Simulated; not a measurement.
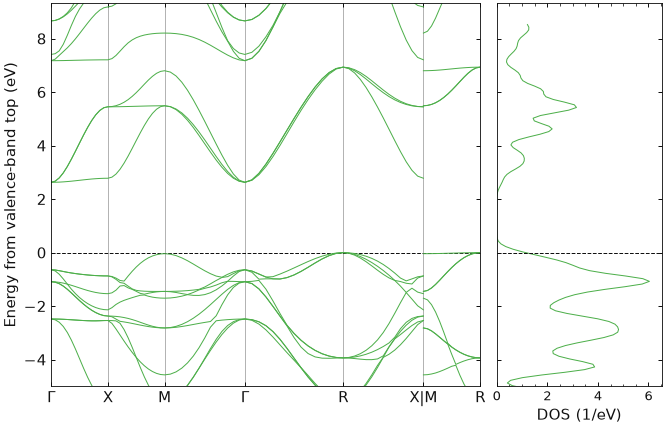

Band structure and density of states. Energies are counted from the top of the valence band. The DOS curve is built from the levels of the k mesh with Gaussians 0.55 eV wide, which also blur the band edges; ripples of that width can come from the mesh.

> Which system does the plot belong to?
A. cubic perovskite-type KTaO3, space group Pm-3m (No. 221), 5 atoms in the cell (cubic a = 3.988 Å); r2SCAN
B. CdS, space group P3m1 (No. 156), 2 atoms in the cell (a = 4.261 Å, c = 5.804 Å (hexagonal axes)); r2SCAN+SOC
C. YbCu2Si2, space group I4/mmm (No. 139), 5 atoms in the primitive cell (a = 4.037 Å, c = 9.803 Å (tetragonal axes)); PBEsol

A. The material is gapped. The gap along this path is 2.63 eV and indirect, from the valence-band top at R to the conduction-band bottom at Γ; the smallest direct gap is 3.27 eV, at Γ. At M the top valence band lies only 0.04 eV lower. Three bands meet at the valence-band top at R: it is triply degenerate (spin aside). The top valence band spans 1.1 eV and the lowest conduction band 4.3 eV. A simple cubic lattice: the path Γ–X–M–Γ–R–X|M–R runs through the special points of its Brillouin zone.

Level of theory: r2SCAN, built-in PAW, no spin polarisation, no spin-orbit coupling, 7×7×7 k mesh, 500 eV cutoff, Fermi-Dirac smearing of 0.05 eV.

Spin-orbit coupling is left out, which matters for Ta. The PAW data sets were made with another functional. LDA, GGA and most meta-GGA functionals understate gaps.

Wall-clock times: r2SCAN band structure (5 atoms), 8.6 s on 2 threads of Arm Neoverse V1; PBEsol band structure (5 atoms), 61 s on 2 threads of Arm Neoverse V2; r2SCAN band structure with spin-orbit coupling (2 atoms), 76 s on 2 threads of Arm Neoverse V2. Each time covers all that its run computed. The hosts were shared with other jobs. The program was a development build.
